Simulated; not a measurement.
TlBr

The calculation's input:

```
crystal:
  lattice:
    - [3.98, 0.0, 0.0]
    - [0.0, 3.98, 0.0]
    - [0.0, 0.0, 3.98]
  atoms:
    - { symbol: Tl, position: [0.0, 0.0, 0.0] }
    - { symbol: Br, position: [0.5, 0.5, 0.5] }
hamiltonian:
  xc: pbesol
  pseudopotentials: { kind: paw }
kpoints:
  mp_grid: { grid: [7, 7, 7] }
scf:
  occupations: { method: fermi_dirac, width: 0.05 }
output:
  forces: true
  stress: true
  write_density: true
  write_potential: true
  elf: true
  volumetric_format: npy
relax:
  f_tol: 0.01
  max_steps: 40
  cell: { stress_tol: 0.05 }
```

Launched as:

```sh
dft run input.yaml --threads 2 --pin off --max-ram 5632MiB --backend cpu --events-out ev --progress --plain --runs-dir out
```

Below, planes, directions and counts refer to the conventional cell (a = 3.91 Å, b = 3.91 Å, c = 3.91 Å, α = 90.00°, β = 90.00°, γ = 90.00°).

The fields are those of the relaxed geometry.

Space group Pm-3m.

Method: Kohn-Sham DFT of a periodic cell, PBEsol, built-in PAW.

The density is the valence pseudo-density of a PAW calculation; it isn't the true density close to the nuclei.

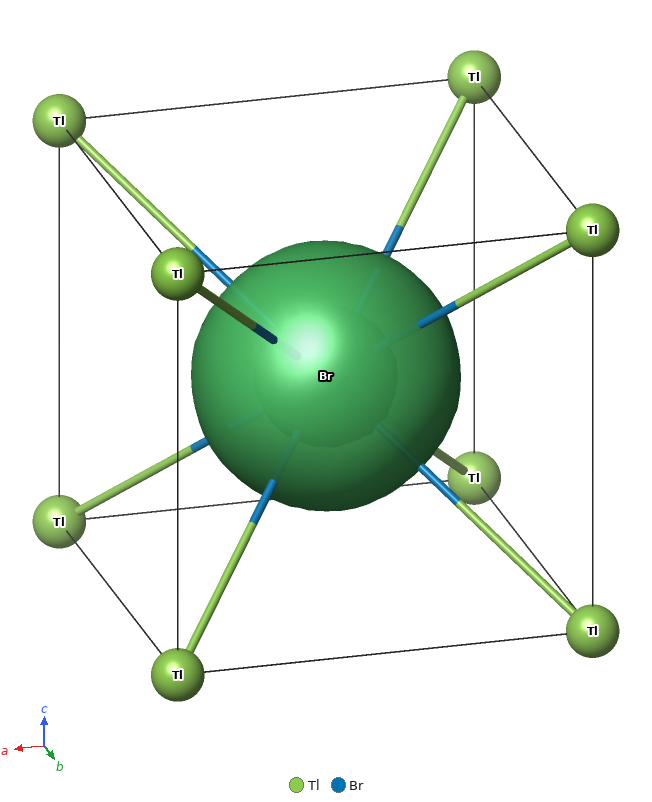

Figure 1. Isosurface of the electron localisation function at 0.75 (green), seen at an oblique angle. Core shells and regions of very low density are left out. Sticks mark near contacts.

Describe the localisation domains.

The surface consists of one region wrapped around Br (its valence shell), counted in one cell of 2 atoms. Regions shared between cells count once.


Tl–Br (3.39 Å): the ELF is about 0.10 at the midpoint (no localised pair shows between them).

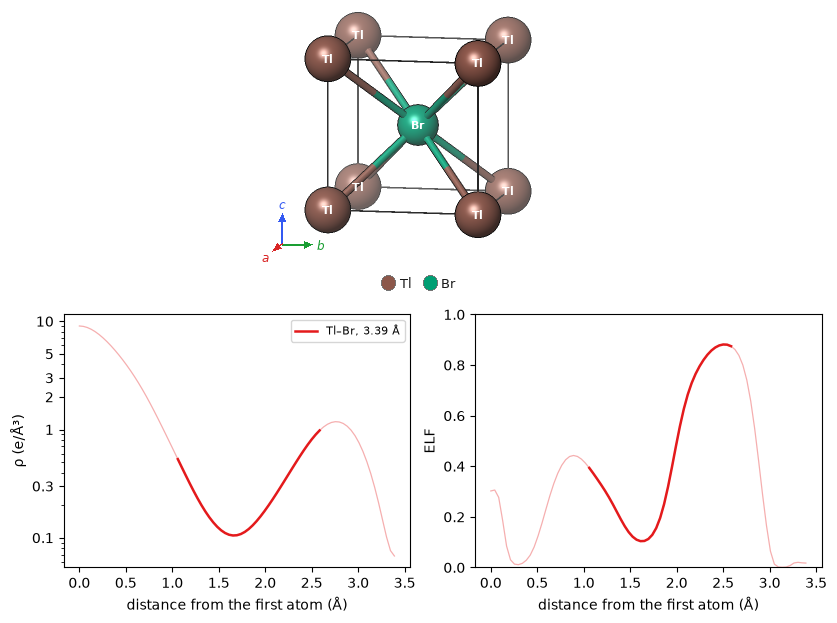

Figure 2. Valence pseudo-density and electron localisation function along straight lines between neighbouring atoms. Thin, pale parts lie inside the atomic spheres. The structure is drawn too.

What can be read from the curves?

Tl–Br (3.39 Å): ρ is about 0.11 e/Å³ halfway; the ELF is about 0.10 at the midpoint: no shared electron pair shows on this line.

Does the calculation make it a metal, or give it a gap?

It is gapped, with a Kohn–Sham gap of 2.1 eV at the computed k-points (the band edges may lie off the mesh, which would make the gap smaller).

Run time: the PBEsol cell relaxation behind this (2 atoms in its input) took 6.8 s on 2 threads of Intel Xeon at 2.5 GHz (Skylake/Cascade Lake), with a peak memory of 0.34 GiB. The host was shared with other jobs. The program was a development build.
